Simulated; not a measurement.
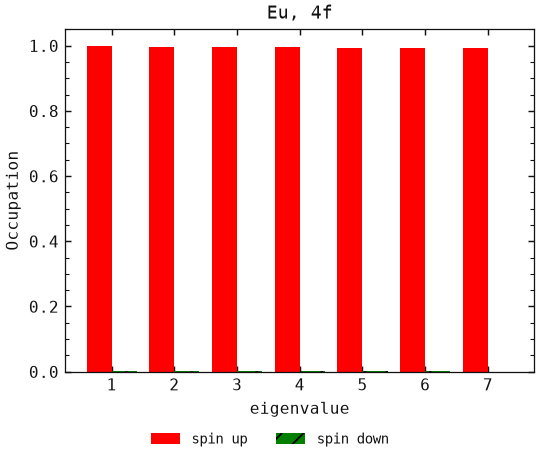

Eigenvalues of the local occupation matrix of the f shell (Löwdin-orthogonalised atomic projectors).

Input of the run:

```
crystal:
  lattice:
    - [-8.4855169314, 0.0, 0.0]
    - [-4.2427584657, -7.3486732268, 0.0]
    - [-4.2427584657, -2.4495577423, 6.9283526532]
  atoms:
    - { symbol: Pb, position: [0.7461236754, 0.7422592552, 0.2603666444] }
    - { symbol: Pb, position: [0.246660016, 0.7440132826, 0.2604351745] }
    - { symbol: Pb, position: [0.7506862182, 0.2502205988, 0.2552833248] }
    - { symbol: Pb, position: [0.2472068954, 0.2447005231, 0.258510883] }
    - { symbol: Eu, position: [0.250453295, 0.2530354791, 0.7419366737], spin: 7.0 }
    - { symbol: Pb, position: [0.7589152887, 0.2523702026, 0.7411715967] }
    - { symbol: Pb, position: [0.2556967988, 0.7553421306, 0.7377329171] }
    - { symbol: Pb, position: [0.7547410193, 0.747217701, 0.7410352231] }
    - { symbol: S, position: [0.0033821957, -0.0017078661, 0.4985846606] }
    - { symbol: S, position: [0.4998667928, 0.0003580117, 0.5028395632] }
    - { symbol: S, position: [0.0005421717, 0.4950684032, 0.5035648339] }
    - { symbol: S, position: [0.5002705144, 0.4996826865, 0.5013002269] }
    - { symbol: Se, position: [0.5029969517, 0.4990332497, 0.0002915744] }
    - { symbol: Se, position: [0.000226431, 0.5006931438, -0.0026130939] }
    - { symbol: Se, position: [0.503406196, 0.0017712723, -0.0028995491] }
    - { symbol: Se, position: [1.0023666303, 0.9970659271, 0.0013649695] }
basis:
  ecutwfc: 420
kpoints:
  mp_grid: { grid: [3, 3, 4] }
hamiltonian:
  xc: pbesol
  hubbard: { sites: [{ species: Eu, l: f, u_eff: 6.0 }] }
scf:
  occupations: { method: gaussian, width: 0.05 }
  lower_state_search: "off"
output:
  forces: true
  stress: true
  eigenvalues: true
  populations: true
  hubbard: { sites: [{ species: Eu, l: f }] }
  write_density: true
  write_potential: true
  elf: true
  volumetric_format: npy
magnetization:
  spin_polarized: true
relax:
  adjacent_minimum: "off"
  f_tol: 0.03
  max_steps: 45
  cell: { stress_tol: 0.2 }
```

Launched with:
```bash
dft run input.yaml --threads 8 --pin off --max-ram 14336MiB --backend cpu --events-out ev --progress --plain --runs-dir out
```

Question: How many states of the shell are filled, counting eigenvalues over 0.6?

Answer: Counting eigenvalues over 0.6 as filled, Eu has 7 filled f states (f⁷), 7 up and 0 down; the eigenvalues sum to 7.0.

The run may have settled in a state above the lowest, so this need not be the ground state. Spin-orbit coupling is left out, which matters for Pb and Eu. Open shells can settle in several states, and this one need not be the lowest.

Cost: the PBEsol+U cell relaxation behind this (16 atoms in its input) took 3.9 min on 8 threads of Arm Neoverse V2, with a peak memory of 3.5 GiB. The host was shared, so the time is rough. The program was a development build.
